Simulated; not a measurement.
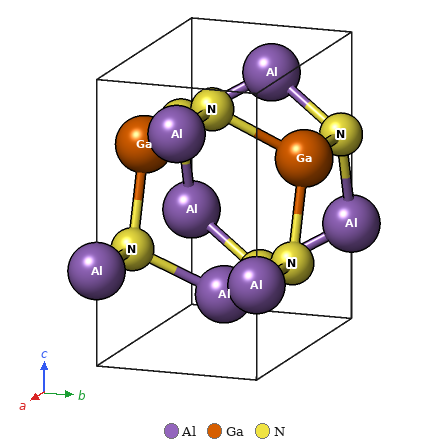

System: Al₃GaN₄, space group Pm (No. 6). The picture shows the conventional cell.

The given structure:
```cif
data_structure
_symmetry_space_group_name_H-M 'P 1'
_symmetry_Int_Tables_number 1
_cell_length_a 5.0019
_cell_length_b 3.1042
_cell_length_c 5.3724
_cell_angle_alpha 90.000
_cell_angle_beta 90.033
_cell_angle_gamma 90.000
_cell_volume 83.41
loop_
_atom_site_label
_atom_site_type_symbol
_atom_site_fract_x
_atom_site_fract_y
_atom_site_fract_z
_atom_site_occupancy
Al1 Al 0.50031 0.50000 0.16735 1
Al2 Al 0.00088 0.50000 0.83477 1
Al3 Al 0.00109 0.00000 0.33172 1
Ga1 Ga 0.49931 0.00000 0.66622 1
N1 N 0.11152 0.00000 0.66635 1
N2 N 0.12243 0.50000 0.16713 1
N3 N 0.62494 0.50000 0.83988 1
N4 N 0.62312 0.00000 0.32658 1
```

How it was computed, with an electronic-structure code: harmonic phonon frequencies at the zone centre with atoms at rest in the given cell, without the long-range term of polar modes, the three translations left out, imaginary frequencies are negative; plane waves with PAW datasets, Γ-centred k mesh. Level: LDA, no spin polarisation.

```json
{"setting": "wave cutoff", "value": "420 eV"}
{"setting": "k mesh", "value": "6×8×4"}
{"setting": "occupations", "value": "fixed"}
{"setting": "pressure", "value": "0 GPa"}
{"setting": "phonon method", "value": "linear response"}
```

What does the calculation give for the zone-centre optical phonon frequencies (the three acoustic modes are left out)?

No frequency is imaginary, so the structure is stable to these displacements (zone-boundary modes weren't tested here). The highest mode lies at 741.6 cm⁻¹ (without the field of polar modes).

```json
{"frequency (cm⁻¹)": "174.8"}
{"frequency (cm⁻¹)": "201.0"}
{"frequency (cm⁻¹)": "225.5"}
{"frequency (cm⁻¹)": "249.9"}
{"frequency (cm⁻¹)": "313.9"}
{"frequency (cm⁻¹)": "358.8"}
{"frequency (cm⁻¹)": "423.1"}
{"frequency (cm⁻¹)": "498.6"}
{"frequency (cm⁻¹)": "521.8"}
{"frequency (cm⁻¹)": "593.0"}
{"frequency (cm⁻¹)": "605.9"}
{"frequency (cm⁻¹)": "615.1"}
{"frequency (cm⁻¹)": "645.4"}
{"frequency (cm⁻¹)": "655.2"}
{"frequency (cm⁻¹)": "662.0"}
{"frequency (cm⁻¹)": "667.5"}
{"frequency (cm⁻¹)": "682.4"}
{"frequency (cm⁻¹)": "682.4"}
{"frequency (cm⁻¹)": "720.4"}
{"frequency (cm⁻¹)": "725.0"}
{"frequency (cm⁻¹)": "741.6"}
```

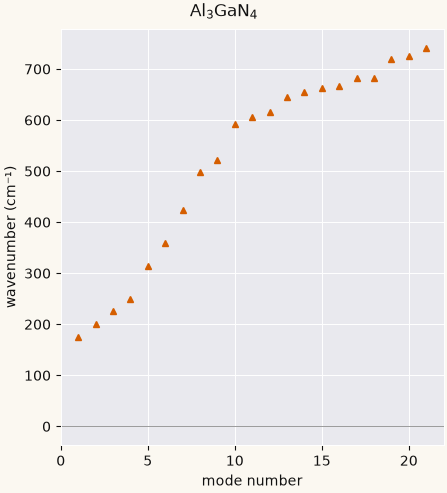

Note: response not fully shown to be converged on the k mesh.

Run time: the LDA phonon run behind this took 5.5 min on 4 threads of Intel Xeon at 2.5 GHz (Skylake/Cascade Lake), with a peak memory of 1.3 GiB. Command: `dft run input.yaml --threads 4 --pin off --max-ram 12288MiB --backend cpu --events-out ev --progress --plain --runs-dir out`. The host was shared with other jobs. The program was a development build.
